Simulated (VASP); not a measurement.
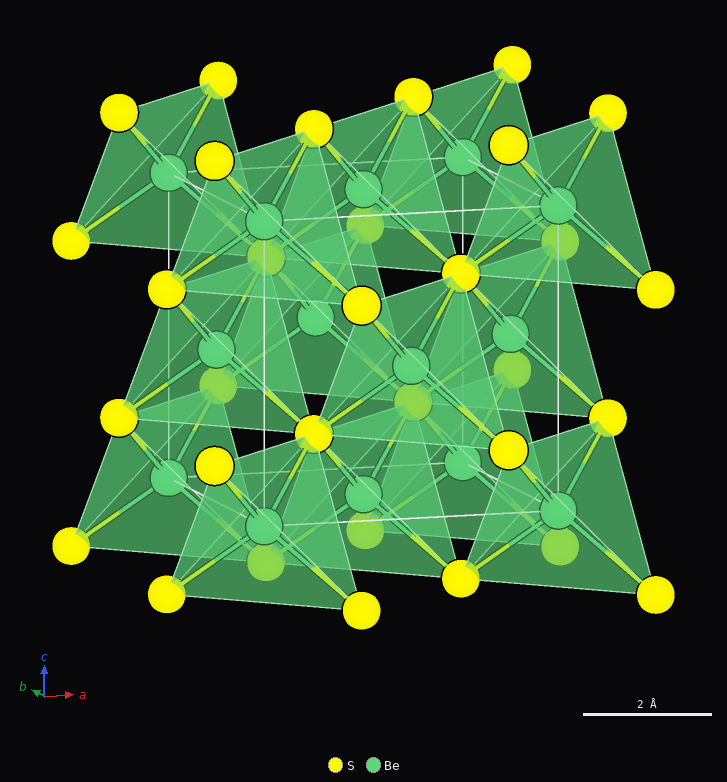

Fig. 1: The input geometry (polyhedral view of the cell 4 times as large as that of the calculation, set on its symmetry axes, seen slightly off an axis; polyhedra are completed across the faces of the cell).

Run report: BeS, geometry relaxation (part 1 of 2)

- system: BeS (F-43m, 2 atoms in the cell)
- method: Kohn-Sham DFT of a periodic cell, revPBE with D2, VASP PAW PBE potentials, recommended, no spin polarisation (VASP 6.6.1)

The structure derives from an entry of the Crystallography Open Database. It belongs to a series of runs on one base structure; here: dispersion = D2.

OSZICAR:
```
N       E                     dE             d eps       ncg     rms          rms(c)
DAV:   1     0.244647637607E+02    0.24465E+02   -0.44002E+03   568   0.973E+02
DAV:   2    -0.880129189845E+01   -0.33266E+02   -0.31923E+02   848   0.132E+02
DAV:   3    -0.962595817245E+01   -0.82467E+00   -0.82467E+00   664   0.270E+01
DAV:   4    -0.962952006576E+01   -0.35619E-02   -0.35619E-02   928   0.197E+00
DAV:   5    -0.962952586481E+01   -0.57990E-05   -0.57990E-05   720   0.608E-02    0.631E+00
RMM:   6    -0.951146029498E+01    0.11807E+00   -0.85507E-02   560   0.209E+00    0.427E+00
RMM:   7    -0.948433152448E+01    0.27129E-01   -0.14054E-01   560   0.285E+00    0.940E-01
RMM:   8    -0.948539165936E+01   -0.10601E-02   -0.81234E-03   560   0.844E-01    0.957E-02
RMM:   9    -0.948563539492E+01   -0.24374E-03   -0.11351E-03   560   0.327E-01    0.421E-02
RMM:  10    -0.948572076184E+01   -0.85367E-04   -0.20479E-04   560   0.153E-01    0.123E-02
RMM:  11    -0.948572388761E+01   -0.31258E-05   -0.55739E-05   568   0.767E-02    0.140E-02
RMM:  12    -0.948572501671E+01   -0.11291E-05   -0.10543E-05   569   0.366E-02    0.443E-03
RMM:  13    -0.948572517667E+01   -0.15996E-06   -0.29588E-06   561   0.191E-02    0.267E-03
RMM:  14    -0.948572537771E+01   -0.20104E-06   -0.95836E-07   549   0.102E-02    0.831E-04
RMM:  15    -0.948572536819E+01    0.95159E-08   -0.13146E-07   432   0.416E-03
   1 F= -.99526257E+01 E0= -.99526257E+01  d E =-.995263E+01
       N       E                     dE             d eps       ncg     rms          rms(c)
DAV:   1    -0.949292216401E+01   -0.71968E-02   -0.49809E-02   576   0.150E+00    0.410E-01
RMM:   2    -0.949089789369E+01    0.20243E-02   -0.27572E-03   560   0.387E-01    0.147E-01
RMM:   3    -0.949065492398E+01    0.24297E-03   -0.13913E-03   560   0.261E-01    0.772E-02
RMM:   4    -0.949064532276E+01    0.96012E-05   -0.69362E-05   560   0.923E-02    0.621E-02
RMM:   5    -0.949063371097E+01    0.11612E-04   -0.24443E-05   560   0.554E-02    0.946E-03
RMM:   6    -0.949063428040E+01   -0.56943E-06   -0.65350E-06   561   0.284E-02    0.190E-02
RMM:   7    -0.949063403889E+01    0.24151E-06   -0.12761E-06   562   0.141E-02    0.300E-02
RMM:   8    -0.949063367365E+01    0.36523E-06   -0.51132E-07   541   0.816E-03    0.696E-03
RMM:   9    -0.949063366437E+01    0.92860E-08   -0.11765E-07   431   0.388E-03
   2 F= -.99530613E+01 E0= -.99530613E+01  d E =-.435589E-03
```

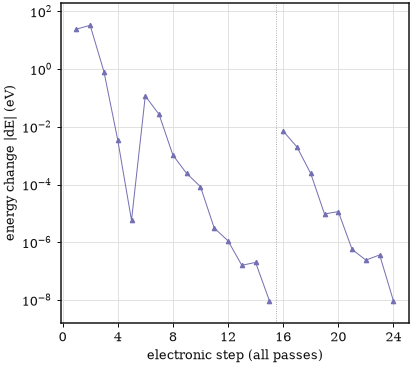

Fig. 2: Convergence of the self-consistent field: energy change |dE| against the electronic step. Each stretch between dotted lines is the SCF of one geometry step of a relaxation. The 2 ionic steps take 9 to 15 electronic steps each. The density is held fixed in the first few steps, and dE rises again when its update begins.

Parts of OUTCAR:
```
SYSTEM = BeS
   PREC = Accurate
   ENCUT = 600
   EDIFF = 1E-7
   ISMEAR = -1
   LREAL = .FALSE.
   LASPH = .TRUE.
   NELM = 60
   ISIF = 3
   GGA = RE
   IVDW = 1
   IBRION = 2
   NSW = 60
   EDIFFG = -0.02
  IVDW =   1
  VDW_C6 =    5.570   1.610 Jnm^6/mol
  VDW_R0 =    1.683   1.408 A
  VDW_RADIUS =    50.000 A
  VDW_S6 =     1.250
  VDW_SR =     1.000
  VDW_D =    20.000

 ion  position               nearest neighbor table
   1  0.750  0.750  0.750-   2 2.10   2 2.10   2 2.10   2 2.10
   2  0.000  0.000  0.000-   1 2.10   1 2.10   1 2.10   1 2.10

  LATTYP: Found a face centered cubic cell.
 ALAT       =     4.8500000000

  Lattice vectors:

 A1 = (   0.0000000000,   2.4250000000,   2.4250000000)
 A2 = (   2.4250000000,   0.0000000000,   2.4250000000)
 A3 = (   2.4250000000,   2.4250000000,   0.0000000000)

Analysis of symmetry for initial positions (statically):
=====================================================================
 Subroutine PRICEL returns:
 Original cell was already a primitive cell.

 Routine SETGRP: Setting up the symmetry group for a
 face centered cubic supercell.

 Subroutine GETGRP returns: Found 24 space group operations
 (whereof 24 operations were pure point group operations)
 out of a pool of 48 trial point group operations.

The static configuration has the point symmetry T_d .

Analysis of symmetry for dynamics (positions and initial velocities):
=====================================================================
 Subroutine PRICEL returns:
 Original cell was already a primitive cell.

 Routine SETGRP: Setting up the symmetry group for a
 face centered cubic supercell.

 Subroutine GETGRP returns: Found 24 space group operations
 (whereof 24 operations were pure point group operations)
 out of a pool of 48 trial point group operations.

The dynamic configuration has the point symmetry T_d .

 Subroutine INISYM returns: Found 24 space group operations
 (whereof 24 operations are pure point group operations),
 and found     1 'primitive' translations

----------------------------------------------------------------------------------------

                                     Primitive cell

  volume of cell :      28.5210

  direct lattice vectors                    reciprocal lattice vectors
     0.000000000  2.425000000  2.425000000    -0.206185567  0.206185567  0.206185567
     2.425000000  0.000000000  2.425000000     0.206185567 -0.206185567  0.206185567
     2.425000000  2.425000000  0.000000000     0.206185567  0.206185567 -0.206185567

  length of vectors
     3.429467889  3.429467889  3.429467889     0.357123878  0.357123878  0.357123878

  position of ions in fractional coordinates (direct lattice)
     0.750000000  0.750000000  0.750000000
     0.000000000  0.000000000  0.000000000

  ion indices of the primitive-cell ions
   primitive index   ion index
                 1           1
                 2           2

----------------------------------------------------------------------------------------

 KPOINTS: regular mesh

Automatic generation of k-mesh.
 Grid dimensions read from file:
 generate k-points for:    9    9    9

 Generating k-lattice:

  Cartesian coordinates                     Fractional coordinates (reciprocal lattice)
    -0.022909507  0.022909507  0.022909507     0.111111111  0.000000000  0.000000000
     0.022909507 -0.022909507  0.022909507     0.000000000  0.111111111  0.000000000
     0.022909507  0.022909507 -0.022909507     0.000000000  0.000000000  0.111111111

  Length of vectors
     0.039680431  0.039680431  0.039680431

  Shift w.r.t. Gamma in fractional coordinates (k-lattice)
     0.000000000  0.000000000  0.000000000

 Subroutine IBZKPT returns following result:
 ===========================================

 Found     35 irreducible k-points:

 Following reciprocal coordinates:
            Coordinates               Weight
  0.000000  0.000000  0.000000      1.000000
  0.111111  0.000000  0.000000      8.000000
  0.222222  0.000000  0.000000      8.000000
  0.333333  0.000000  0.000000      8.000000
  0.444444  0.000000  0.000000      8.000000
  0.111111  0.111111  0.000000      6.000000
  0.222222  0.111111  0.000000     24.000000
  0.333333  0.111111  0.000000     24.000000
  0.444444  0.111111  0.000000     24.000000
 -0.444444  0.111111  0.000000     24.000000
 -0.333333  0.111111  0.000000     24.000000
 -0.222222  0.111111  0.000000     24.000000
 -0.111111  0.111111  0.000000     12.000000
  0.222222  0.222222  0.000000      6.000000
  0.333333  0.222222  0.000000     24.000000
  0.444444  0.222222  0.000000     24.000000
 -0.444444  0.222222  0.000000     24.000000
 -0.333333  0.222222  0.000000     24.000000
 -0.222222  0.222222  0.000000     12.000000
  0.333333  0.333333  0.000000      6.000000
  0.444444  0.333333  0.000000     24.000000
 -0.444444  0.333333  0.000000     24.000000
 -0.333333  0.333333  0.000000     12.000000
  0.444444  0.444444  0.000000      6.000000
 [... further k-points ...]
   k-points           NKPTS =     35   k-points in BZ     NKDIM =     35   number of bands    NBANDS=      8
   number of dos      NEDOS =    301   number of ions     NIONS =      2
   total plane-waves  NPLWV =  21952
   dimension x,y,z NGX =    28 NGY =   28 NGZ =   28
   dimension x,y,z NGXF=    56 NGYF=   56 NGZF=   56
   ions per type =               1   1
   NGX,Y,Z   is equivalent  to a cutoff of  13.57, 13.57, 13.57 a.u.
   NGXF,Y,Z  is equivalent  to a cutoff of  27.15, 27.15, 27.15 a.u.
 SYSTEM =  BeS
   PREC   = accura    normal or accurate (medium, high low for compatibility)
   ISTART =      0    job   : 0-new  1-cont  2-samecut
   ICHARG =      2    charge: 1-file 2-atom 10-const
   ISPIN  =      1    spin polarized calculation?
   LNONCOLLINEAR =      F non collinear calculations
   LSORBIT =      F    spin-orbit coupling
   LASPH  =      T    aspherical Exc in radial PAW
   ENCUT  =  600.0 eV  44.10 Ry    6.64 a.u.   6.85  6.85  6.85*2*pi/ulx,y,z
   NELM   =     60;   NELMIN=  2; NELMDL= -5     # of ELM steps
   EDIFF  = 0.1E-06   stopping-criterion for ELM
   LREAL  =      F    real-space projection
   EDIFFG = -.2E-01   stopping-criterion for IOM
   NSW    =     60    number of steps for IOM
   IBRION =      2    ionic relax: 0-MD 1-quasi-New 2-CG
   NFREE  =      1    steps in history (QN), initial steepest desc. (CG)
   ISIF   =      3    stress and relaxation
   ISYM   =      2    0-nonsym 1-usesym 2-fastsym
   POTIM  = 0.5000    time-step for ionic-motion
   TEBEG  =    0.0;   TEEND  =   0.0 temperature during run
   PSTRESS=    0.0 pullay stress
   NELECT =       8.0000    total number of electrons
   NUPDOWN=      -1.0000    fix difference up-down
   EMIN   =  10.00;   EMAX   =-10.00  energy-range for DOS
   EFERMI =   0.00;   METHOD = LEGACY
   ISMEAR =    -1;   SIGMA  =   0.05  broadening in eV -4-tet -1-fermi 0-gaus
   EFERMI_NEDOS =   21; number of points for ismear=-14 and -15
   IALGO  =     68    algorithm
   IMIX   =      4    mixing-type and parameters
     AMIX     =   0.40;   BMIX     =  1.00
     AMIX_MAG =   1.60;   BMIX_MAG =  1.00
  volume/ion in A,a.u.               =      14.26        96.23
  Fermi-wavevector in a.u.,A,eV,Ry     =   1.071642  2.025110 15.625158  1.148417
  Thomas-Fermi vector in A             =   2.207388
   LORBIT       =      0    0 simple, 1 ext, 2 COOP (PROOUT), +10 PAW based schemes
   GGA     = RE    functional components
   LHFCALC =     F    Hartree Fock is set to
   AEXX    =    0.0000 exact exchange contribution
   IVDW    =     1    specifies the selected vdW correction
   LEPSILON=     F    determine dielectric tensor
   LRPA    =     F    only Hartree local field effects (RPA)
 conjugate gradient relaxation of ions
 non-spin polarized calculation
 RMM-DIIS sequential band-by-band and
  energy-cutoff  :      600.00
  volume of cell :       28.52
 maximum number of plane-waves:       963
   NGX = 13   NGY = 13   NGZ = 13
```

Hardware: the revPBE+D2 cell relaxation behind this (2 atoms in its input) on one MPI rank of Intel Xeon Platinum 8488C (Sapphire Rapids). Command: `mpirun -np 1 vasp_std > vasp.out`.
